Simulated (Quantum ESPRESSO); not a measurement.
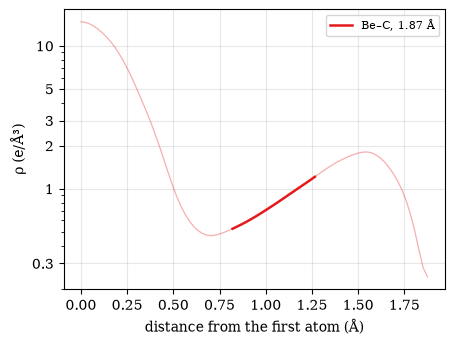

Figure. Be2C. Valence pseudo-density along straight lines between neighbouring atoms. Thin, pale parts lie inside the atomic spheres.

Space group Fm-3m.

All numbers below come from Quantum ESPRESSO Kohn-Sham DFT of a periodic cell, GauPBE, SG15 PBE 1.2 (Quantum ESPRESSO).

The density is the valence pseudo-density of a pseudopotential calculation; it isn't the true density close to the nuclei.

What can be read from the curves?

Be–C (1.87 Å): ρ is about 0.63 e/Å³ halfway.

The GauPBE single point behind this (3 atoms in its input) took 1.9 min (wall time) on 2 MPI ranks of Intel Xeon 6975P-C (Granite Rapids). The host was shared with other jobs. Quantum ESPRESSO was version 7.5.
